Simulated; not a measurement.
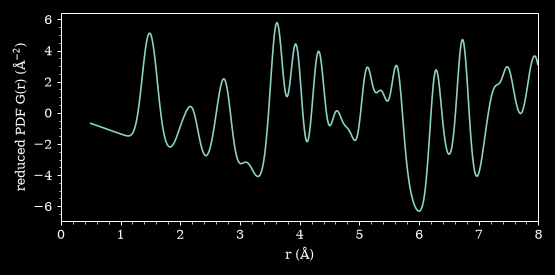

The curve is a calculated X-ray PDF: distances of the static structure, each pair weighted by the product of the atomic numbers (X-ray weights at Q = 0), broadened by Gaussians with σ = 0.10 Å.

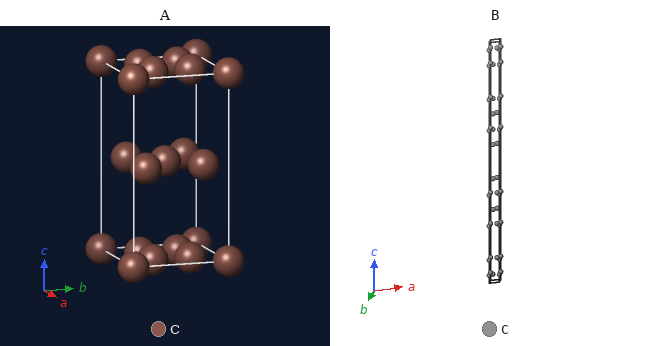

Candidate structures:

A. C, a = 3.649 Å, b = 3.649 Å, c = 6.969 Å, α = 90.00°, β = 90.00°, γ = 90.00°, I4/mmm

B. C, a = 2.456 Å, b = 2.456 Å, c = 55.220 Å, α = 90.00°, β = 90.00°, γ = 120.00°, R-3m

Origins: A, coordinates from a relaxation with DFT PBE, scalar-relativistic, plane waves, PAW; the starting structure was generated, so it need not be a known form of this composition; B, the geometry relaxed with the program, DFT r2SCAN, scalar-relativistic, plane waves, PAW.

Which candidate gives this PDF?

Candidate A, C, I4/mmm (first clear peaks at 1.49 Å (C–C) and 2.18 Å (C–C)). B would give first clear peaks at 1.41 Å (C–C) and 2.46 Å (C–C).

Wall-clock times: PBE cell relaxation (5 atoms), 80 s on one thread; r2SCAN cell relaxation (8 atoms), 8.3 min on 4 threads. The processor wasn't recorded. This isn't a like-for-like benchmark. The program was a development build.
